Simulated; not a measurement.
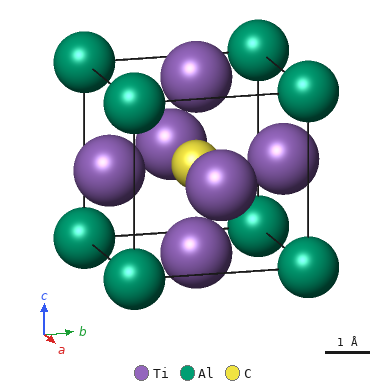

An orthographic spheres-only view of the structure, slightly off an axis. The simulation cell is drawn as a box.

Full input:
```yaml
crystal:
  lattice:
    - [4.1788797097, 0.0, 0.0]
    - [0.0, 4.1788797097, 0.0]
    - [0.0, 0.0, 4.1788797097]
  atoms:
    - { symbol: Ti, position: [0.5, 0.5, 0.0] }
    - { symbol: Ti, position: [0.5, 0.0, 0.5] }
    - { symbol: Ti, position: [0.0, 0.5, 0.5] }
    - { symbol: Al, position: [0.0, 0.0, 0.0] }
    - { symbol: C, position: [0.5, 0.5, 0.5] }
basis:
  ecutwfc: 420
kpoints:
  mp_grid: { grid: [8, 8, 8] }
  band_path:
    path:
      - [[0.0, 0.0, 0.0], [0.0, 0.5, 0.0], [0.5, 0.5, 0.0], [0.0, 0.0, 0.0], [0.5, 0.5, 0.5], [0.0, 0.5, 0.0]]
      - [[0.5, 0.5, 0.5], [0.5, 0.5, 0.0]]
    npoints: 14
hamiltonian:
  xc: lda
scf:
  occupations: { method: gaussian, width: 0.1 }
  n_extra_bands: 12
output:
  forces: true
  stress: true
  eigenvalues: true
  populations: true
  dos: { projected: true, de: 0.02, nscf_kmesh: { grid: [12, 12, 12] } }
  bader: true
  write_density: true
  write_potential: true
  elf: true
  volumetric_format: npy
```
Run as:
```sh
dft run input.yaml --threads 1 --pin off --max-ram 2560MiB --backend cpu --events-out ev --progress --plain --runs-dir out
```

Run with DFT LDA, scalar-relativistic, plane waves, PAW and these settings: wavefunction cutoff 420 eV, the zone sampled with 8×8×8 points, Gaussian smearing of 0.1 eV, no spin polarisation.

### State the Bader charges by element.

Ti +1.04 e; Al -0.96 e; C -2.15 e.

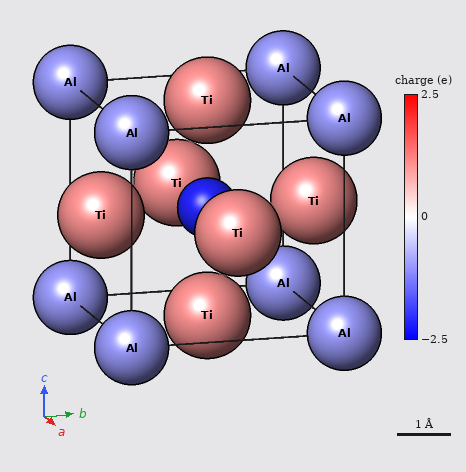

The atoms coloured by those charges.

Its origin is a structure listed in the Materials Project. Earlier steps of the study may have refined or changed the cell and positions. It was run through an electronic-structure code as a DFT input.

At this level of theory the cell isn't at rest (stretched, at -8 GPa), so its distances can differ from those at equilibrium, the more so the softer the solid.

Run time: the LDA single point behind this (5 atoms in its input) needed 33 s of wall time on one thread of Intel Xeon 6975P-C (Granite Rapids), with a peak memory of 0.43 GiB. The host was shared, so the time is rough. The program was a development build.
